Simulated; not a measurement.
```yaml
crystal:
  lattice:
    - [-4.82719, 4.82719, 0.00000]
    - [-4.82719, -4.82719, 0.00000]
    - [4.82719, 0.00000, 6.47630]
  atoms:
    - { symbol: Si, position: [0.62500, 0.12500, 0.25000] }
    - { symbol: Sn, position: [0.86783, 0.36783, 0.73565] }
    - { symbol: Sn, position: [0.12500, 0.62500, 0.25000] }
    - { symbol: Sn, position: [0.38217, 0.88217, 0.76435] }
    - { symbol: Sn, position: [0.00250, 0.00250, 0.00499] }
    - { symbol: Sn, position: [0.24750, 0.24750, 0.49501] }
    - { symbol: Sn, position: [0.50281, 0.50281, 0.00562] }
    - { symbol: Sn, position: [0.74719, 0.74719, 0.49438] }
    - { symbol: O, position: [0.91684, 0.12500, 0.25000] }
    - { symbol: O, position: [0.18474, 0.37634, 0.75268] }
    - { symbol: O, position: [0.42911, 0.62500, 0.25000] }
    - { symbol: O, position: [0.68206, 0.87366, 0.74732] }
    - { symbol: O, position: [0.33316, 0.12500, 0.25000] }
    - { symbol: O, position: [0.56794, 0.37634, 0.75268] }
    - { symbol: O, position: [0.82089, 0.62500, 0.25000] }
    - { symbol: O, position: [0.06526, 0.87366, 0.74732] }
    - { symbol: O, position: [0.51714, 0.19630, 0.03429] }
    - { symbol: O, position: [0.73286, 0.41202, 0.46571] }
    - { symbol: O, position: [0.99715, 0.68976, 0.99430] }
    - { symbol: O, position: [0.25285, 0.94547, 0.50570] }
    - { symbol: O, position: [0.51714, 0.83798, 0.03429] }
    - { symbol: O, position: [0.73286, 0.05370, 0.46571] }
    - { symbol: O, position: [0.99715, 0.30453, 0.99430] }
    - { symbol: O, position: [0.25285, 0.56024, 0.50570] }
```

Theory: DFT PBE, scalar-relativistic, plane waves, PAW.

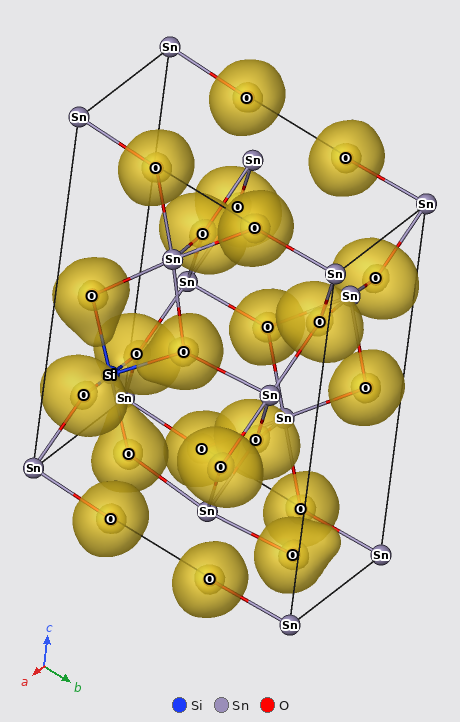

SiSn7O16 (cell with a defect). Isosurface of the electron localisation function at 0.65 (yellow), seen slightly off an axis. Core shells and regions of very low density are left out. Sticks mark near contacts.

Core electrons are frozen (PAW), and the valence fields are smoothed inside the atomic spheres.

Identify the bonds, lone pairs and shells in this picture.

Answer. The ELF exceeds this value in six regions on O in which the atom's valence shell and bonds are merged and ten regions wrapped around O (the valence shell of each), counted in one cell of 24 atoms. Regions shared between cells count once.

Values along the shortest contacts:
Si–O (1.86 Å): the ELF peaks at about 0.85 between the atoms. Sn–O (2.07 Å): the ELF peaks at about 0.80 in the valence shell of O, 0.6 Å from its nucleus, and is about 0.25 at the midpoint (no localised pair shows between them).

Time and hardware: the PBE relaxation behind this (24 atoms in its input) took 22 s of wall time on 8 threads of Arm Neoverse V2, with a peak memory of 1.7 GiB. The command was `dft run input.yaml --threads 8 --pin off --max-ram 16384MiB --backend cpu --events-out ev --progress --plain --runs-dir out`. The host was shared, and the program was a development build.
